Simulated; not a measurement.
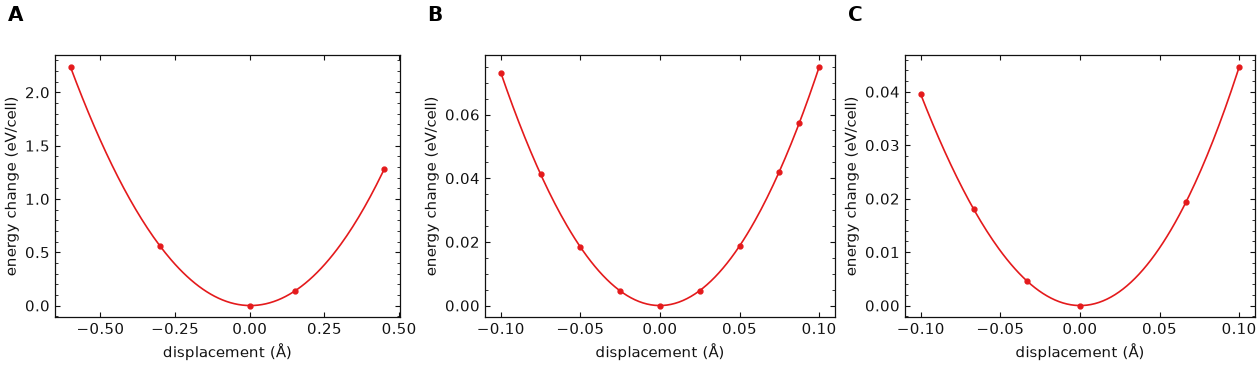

Each panel shows the energy change against displacement for one of these solids: AlGaN₂, P3m1 (No. 156), 11.2 Å³/atom, direction [0.57735, 0.57735, 0.57735], moved atom 2; Mo, Im-3m (No. 229), 15.8 Å³/atom, direction [1.0, 0.0, 0.0], moved atom 1; NbP₂, C2/m (No. 12), 16.1 Å³/atom, direction [0.0, 0.0, 1.0], moved atom 3.

Computed with an electronic-structure code: one atom of a crystal moved along a line, all else fixed, by plane-wave density functional theory with PAW datasets, free energies less that of the undisturbed cell, pressure positive in compression; scalar-relativistic. Level: PBE, no spin polarisation.

Match the panels to the solids.

Answer. A is Mo (energy change from 0.00 eV/cell to 2.24 eV/cell); B is AlGaN₂ (energy change from 0.0000 eV/cell to 0.0749 eV/cell); C is NbP₂ (energy change from 0.0000 eV/cell to 0.0446 eV/cell).

Timing: 21 of the runs behind this (PBE single point; inputs of 4 to 8 atoms) took 4.8 to 74 s of wall time each (median 23 s), on one thread of Intel Xeon 6975P-C (Granite Rapids). The hosts were shared, and the program was a development build.
